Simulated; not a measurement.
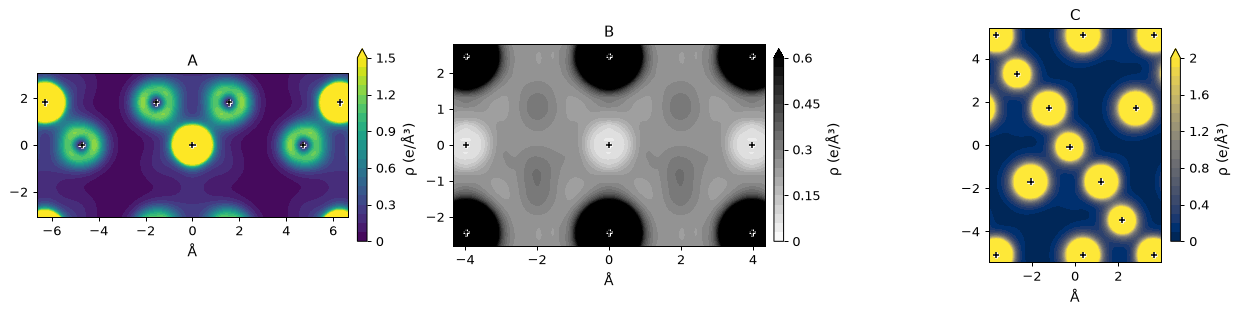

The valence electron density of 3 systems, each on a plane through atoms (crosses mark nuclei in the plane).

Theory: DFT PBEsol, scalar-relativistic, plane waves, PAW.

System 1: ZrPbO₃, the (110) plane of the conventional cell. Space group R3m; a structure from a database of computed crystals, not necessarily the ambient phase; changed on purpose from its base cell (all atoms moved at random, sigma 0.1 A a component, cell strained at random, sigma 0.03; relaxed back).

```
Zr Pb O
1.0
     4.14907    4.15237    0.00178
    -4.15204    0.00119   -4.14899
    -4.21298    4.21348    4.21224
Zr Pb O
3 3 9
Cartesian
  -4.2367 4.2369 0.0858
  -0.0431 0.0431 0.0430
  -0.0653 4.2162 0.0653
  -2.3465 2.3474 -1.8045
  -2.3658 2.3670 2.3650
  -2.3881 6.5401 2.3872
  -6.2495 4.0645 -0.0837
  -2.0782 4.0438 -0.1042
  2.0932 4.0230 -0.1246
  -4.0456 4.0442 -2.0709
  -4.0649 4.0637 2.0986
  0.1258 4.0234 -2.0913
  -4.0445 2.0765 -0.1048
  -4.0669 6.2496 -0.0825
  0.1268 2.0557 -0.1252
```

System 2: AlNi₂, the (100) plane of the conventional cell. Space group P-3m1; a structure from a database of computed crystals, not necessarily the ambient phase; computed without spin polarisation.

```cif
data_structure
_symmetry_space_group_name_H-M 'P 1'
_symmetry_Int_Tables_number 1
_cell_length_a 3.9749
_cell_length_b 3.9749
_cell_length_c 4.9060
_cell_angle_alpha 90.000
_cell_angle_beta 90.000
_cell_angle_gamma 120.000
_cell_volume 67.13
loop_
_atom_site_label
_atom_site_type_symbol
_atom_site_fract_x
_atom_site_fract_y
_atom_site_fract_z
_atom_site_occupancy
Al1 Al 0.33333 0.66667 0.19258 1
Al2 Al 0.66667 0.33333 0.80742 1
Ni1 Ni 0.33333 0.66667 0.68754 1
Ni2 Ni 0.66667 0.33333 0.31246 1
Ni3 Ni 0.00000 0.00000 0.50000 1
Ni4 Ni 0.00000 0.00000 0.00000 1
```

System 3: MoS₂, the (110) plane of the conventional cell. Space group P6₃/mmc; computed without spin polarisation.

```yaml
crystal:
  lattice:
    - [3.14142, 0.00000, 0.00000]
    - [-1.57071, 2.72055, 0.00000]
    - [0.00000, 0.00000, 12.57898]
  atoms:
    - { symbol: Mo, position: [0.33333, 0.66667, 0.25000] }
    - { symbol: Mo, position: [0.66667, 0.33333, 0.75000] }
    - { symbol: S, position: [0.33333, 0.66667, 0.62606] }
    - { symbol: S, position: [0.66667, 0.33333, 0.12606] }
    - { symbol: S, position: [0.33333, 0.66667, 0.87394] }
    - { symbol: S, position: [0.66667, 0.33333, 0.37394] }
```

> Match each panel to its system.

Panel A is system 3, MoS₂: the plane holds Mo and S. Mo–S (2.39 Å): the density is about 0.62 e/Å³ at the midpoint. Panel B is system 2, AlNi₂: the plane holds Al and Ni. Al–Ni (2.43 Å): the density is about 0.32 e/Å³ at the midpoint. Panel C is system 1, ZrPbO₃: the plane holds Zr, Pb and O. Zr–O (2.03 Å): the density is about 0.8 e/Å³ at the midpoint.

Wall time of the runs: PBEsol single point (6 atoms), 42 s on 2 threads; PBEsol cell relaxation (2 runs, 5 to 6 atoms), 2.1 to 4.6 min each on one thread. They ran on Arm Neoverse V2. Launch command of the longest: `dft run input.yaml --threads 1 --pin off --max-ram 2560MiB --backend cpu --events-out ev --progress --plain --runs-dir out`. This isn't a like-for-like benchmark. The hosts were shared, so the times are rough. The program was a development build.
